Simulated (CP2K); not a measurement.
## Energy of ZnSe along an even scaling of the cell

System: ZnSe (F-43m, 2 atoms in the cell).
Method: Kohn-Sham DFT of a periodic cell, MS2, GTH-SCAN with UZH-TZVP basis, no spin polarisation (CP2K 2026.2).

The 6 runs differ only in the geometry, by an even scaling of the cell at fixed fractional positions. The structure derives from an entry of the Crystallography Open Database.

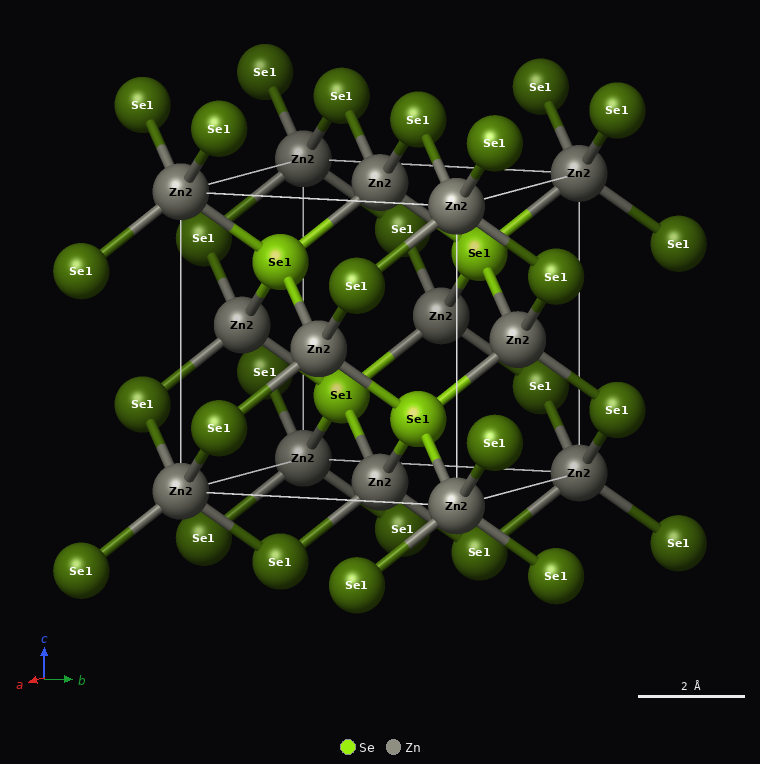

Figure 1. The structure of run 4 (ball-and-stick view of the cell 4 times as large as that of the calculation, set on its symmetry axes, seen slightly off an axis; neighbours outside the cell are drawn fainter; atoms are numbered from 1 in the order of the input).

## Input of run 4
```
&GLOBAL
  PROJECT znse_eos
  RUN_TYPE ENERGY_FORCE
  PRINT_LEVEL LOW
&END GLOBAL
&FORCE_EVAL
  METHOD QS
  STRESS_TENSOR ANALYTICAL
  &DFT
    BASIS_SET_FILE_NAME BASIS_MOLOPT_UZH
    POTENTIAL_FILE_NAME POTENTIAL_UZH
    WFN_RESTART_FILE_NAME previous-RESTART.kp
    &MGRID
      CUTOFF 675
      REL_CUTOFF 60
      NGRIDS 4
    &END MGRID
    &QS
      METHOD GPW
      EPS_DEFAULT 1.0E-9
    &END QS
    &KPOINTS
      SCHEME MONKHORST-PACK 8 8 8
      GAMMA_CENTERED T
      SYMMETRY T
      SYMMETRY_BACKEND SPGLIB
    &END KPOINTS
    &SCF
      SCF_GUESS RESTART
      EPS_SCF 1.0E-6
      MAX_SCF 100
      ADDED_MOS 10
      CHOLESKY OFF
      EPS_EIGVAL 1.0E-7
      &DIAGONALIZATION ON
        ALGORITHM STANDARD
      &END DIAGONALIZATION
      &MIXING ON
        METHOD BROYDEN_MIXING
        ALPHA 0.4
        BETA 1.5
        NBUFFER 8
      &END MIXING
      &SMEAR ON
        METHOD FERMI_DIRAC
        ELECTRONIC_TEMPERATURE [K] 580.226
      &END SMEAR
    &END SCF
    &XC
      &XC_FUNCTIONAL
        &MGGA_X_MS2
        &END MGGA_X_MS2
        &GGA_C_REGTPSS
        &END GGA_C_REGTPSS
      &END XC_FUNCTIONAL
    &END XC
    &PRINT
      &KPOINTS ON
      &END KPOINTS
      &MULLIKEN ON
      &END MULLIKEN
      &MO ON
        ENERGIES T
        OCCUPATION_NUMBERS T
        &EACH
          QS_SCF 0
        &END EACH
        ADD_LAST NUMERIC
      &END MO
    &END PRINT
  &END DFT
  &SUBSYS
    &CELL
      ABC 4.0341395533 4.0341395532 4.0341395532
      ALPHA_BETA_GAMMA 60.0000000002 60.0000000002 60.0000000001
      PERIODIC XYZ
    &END CELL
    &COORD
      SCALED
      Se  0.7500000000 0.7500000000 0.7500000000
      Zn  0.0000000000 0.0000000000 0.0000000000
    &END COORD
    &KIND Se
      BASIS_SET TZVP-MOLOPT-SCAN-GTH-q6
      POTENTIAL GTH-SCAN-q6
    &END KIND
    &KIND Zn
      BASIS_SET TZVP-MOLOPT-SCAN-GTH-q12
      POTENTIAL GTH-SCAN-q12
    &END KIND
    &PRINT
      &ATOMIC_COORDINATES ON
      &END ATOMIC_COORDINATES
      &CELL ON
      &END CELL
      &SYMMETRY ON
      &END SYMMETRY
    &END PRINT
  &END SUBSYS
  &PRINT
    &FORCES ON
    &END FORCES
    &STRESS_TENSOR ON
    &END STRESS_TENSOR
  &END PRINT
&END FORCE_EVAL
```

Command:
```bash
OMP_NUM_THREADS=2 cp2k.psmp -i znse_eos.inp -o znse_eos.out
```

Run 2 has the same physical settings and fractional positions; its lattice vectors (Å) are:
```
   3.953435    0.000000    0.000000
   1.976718    3.423775    0.000000
   1.976718    1.141258    3.227966
```

## Results, with one run withheld

```tsv
run	volume per atom (Å³)	free energy per atom, from the lowest run given (meV)	pressure (GPa)	gap on the mesh (eV)
1	21.391	23.92	5.32	2.06
2	21.846	?	?	?
3	22.301	3.49	2.00	1.88
4	23.212	0.00	−0.67	1.71
5	23.667	3.54	−1.80	1.63
6	24.122	10.13	−2.82	1.55
```

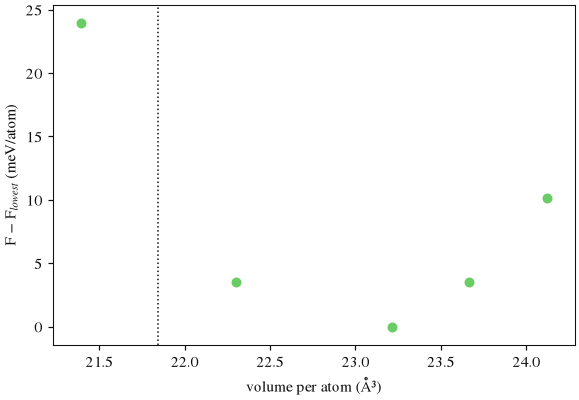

Figure 2. Free energy per atom of the runs given; the dotted line marks run 2.

Fit the runs given and predict run 2.

A cubic polynomial in V^(−2/3) (the Birch–Murnaghan form), fitted to the 5 runs given, misses them by under 0.01 meV per atom. With x = V^(−2/3) − 0.12399 Å⁻², it reads F = −0.49859 + 285.04 x + 6.7352e+05 x² + 1.3342e+06 x³ (meV per atom). At run 2 it gives 11.35 meV per atom, and the run itself gives 11.35. The slope of the fit gives a pressure −dF/dV of 3.57 GPa there, and the run prints 3.57 GPa. The fit has its minimum at 22.963 Å³ per atom, where V d²F/dV² gives 63.9 GPa: the bulk modulus at this level, since symmetry fixes the shape and the positions. The gap on the mesh goes, without turning, from 2.06 eV in run 1 to 1.55 eV in run 6; run 2 has 1.97 eV. These are gaps of this functional on this mesh, which can miss the band edges; they aren't the measured gap.

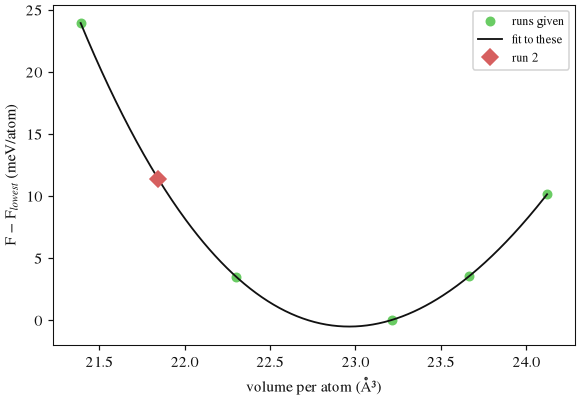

Figure 3. The fit and the withheld run.

## Some lines of the output (run 2)
```
[...]
  Total energy (extrapolated to T->0):                        -70.19092714603538
 MO| E(Fermi):            0.151443 a.u.          4.120985 eV
 MO| Band gap:            0.190160 a.u.          5.174518 eV
 MO| Band gap:            0.215153 a.u.          5.854624 eV
 MO| Band gap:            0.205368 a.u.          5.588341 eV
 MO| Band gap:            0.212831 a.u.          5.791420 eV
 MO| Band gap:            0.216569 a.u.          5.893136 eV
 MO| Band gap:            0.217014 a.u.          5.905252 eV
 MO| Band gap:            0.181997 a.u.          4.952382 eV
 MO| Band gap:            0.213078 a.u.          5.798156 eV
 MO| Band gap:            0.239571 a.u.          6.519058 eV
 MO| Band gap:            0.257237 a.u.          6.999780 eV
 MO| Band gap:            0.259460 a.u.          7.060253 eV
 MO| Band gap:            0.230089 a.u.          6.261042 eV
```

Cost: 6 timed runs behind this (MS2 single point; inputs of 2 atoms) took 51 to 64 s of wall time each (median 59 s), on 2 threads of Intel Xeon 6975P-C (Granite Rapids). The hosts were shared with other jobs.
